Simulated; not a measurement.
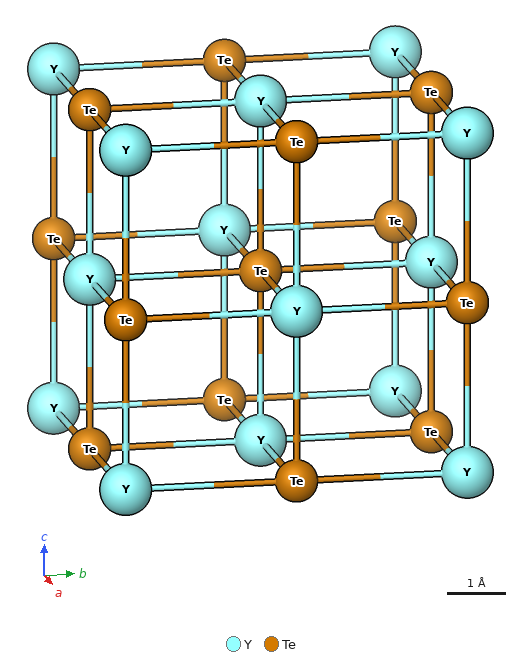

Phonons of crystalline YTe, at the zone centre. Style: ball-and-stick. Shown: the conventional cell (4 times the calculation's cell), slightly off an axis. Lengths and directions refer to the drawn axes.

Computed with DFT PBEsol, scalar-relativistic, plane waves, PAW. Settings: plane-wave cutoff 420 eV; k-point mesh 12 × 12 × 12; occupations fermi dirac; smearing width 0.15 eV; no spin polarisation.

The frequencies depend somewhat on the k-mesh and the smearing.

Which optical modes does it have, at what frequencies, and is it stable there?

Answer. The calculation's cell holds 2 atoms, so there are 3 optical modes, in 1 level. The optical modes span T₁u. No level is unstable.

```json
{"level": "1", "symmetry": "T₁u", "frequency (cm⁻¹)": "175", "activity": "infrared-active"}
```

In this calculation the crystal has no gap, so free carriers would screen its infrared response.

The displacement patterns (one member of each degenerate set):

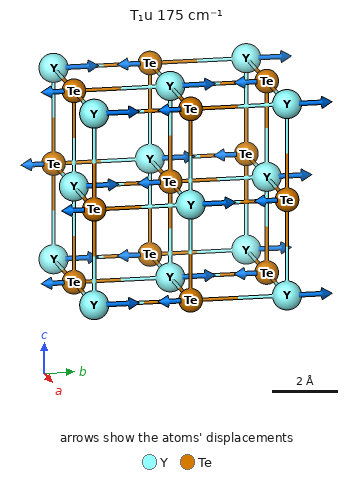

Timing: a run of the PBEsol phonon calculation behind this needed 40 s on one thread of Arm Neoverse V2, with a peak memory of 0.79 GiB. The command was `dft run input.yaml --threads 1 --pin off --max-ram 3072MiB --backend cpu --events-out ev --progress --plain --runs-dir out`. The host was shared with other jobs. The program was a development build.
